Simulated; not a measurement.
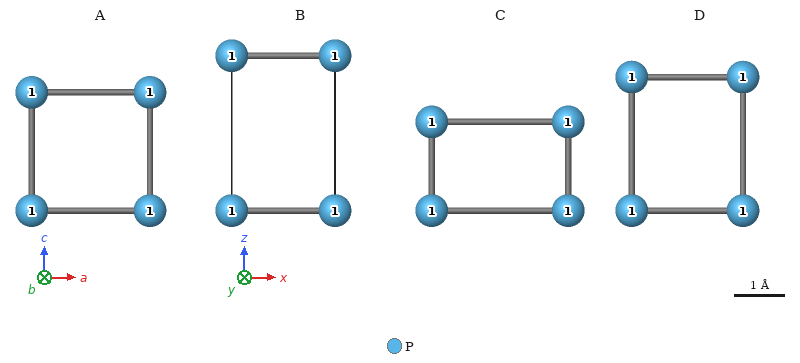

A scan of solid P (Pm-3m): the ratio of the cell's length along z to its lengths across, counted as 1 for the reference, is changed at fixed volume (a tetragonal or Bain path), with the atoms kept at their fractional coordinates. x, y and z are the Cartesian axes of the input. A ball-and-stick model of the cell of the calculation, seen along the b axis.

The calculation used an electronic-structure code, DFT PBEsol+D3(BJ), scalar-relativistic, plane waves, PAW. (plane-wave cutoff 420 eV; k-point mesh 28 × 28 × 28; occupations gaussian; smearing width 0.15 eV; no spin polarisation). Energies (free energies at the smearing named) are counted from the relaxed crystal.

**Order these geometries by energy, lowest first.**

Lowest first: A (the relative ratio 1.00, 0 meV/atom), D (the relative ratio 1.20, 227 meV/atom), B (the relative ratio 1.50, 766 meV/atom), C (the relative ratio 0.65, 2288 meV/atom). Over the whole scan: of the computed points the lowest is at the relative ratio 1.00, 0 meV/atom. The distortion takes the space group from Pm-3m to P4/mmm. At the relative ratio 1.50 the cell of the drawing goes a 2.390 → 2.088 Å, b 2.390 → 2.088 Å, c 2.391 → 3.133 Å.

Time and hardware: 13 of the runs behind this (PBEsol+D3(BJ) single point) needed 7.2 to 9.6 s of wall time each (median 8 s), on one thread of Intel Xeon Platinum 8488C (Sapphire Rapids). Launch command: `dft run input.yaml --threads 1 --pin off --max-ram 2560MiB --backend cpu --events-out ev --progress --plain --runs-dir out`. The hosts were shared with other jobs. The program was a development build.
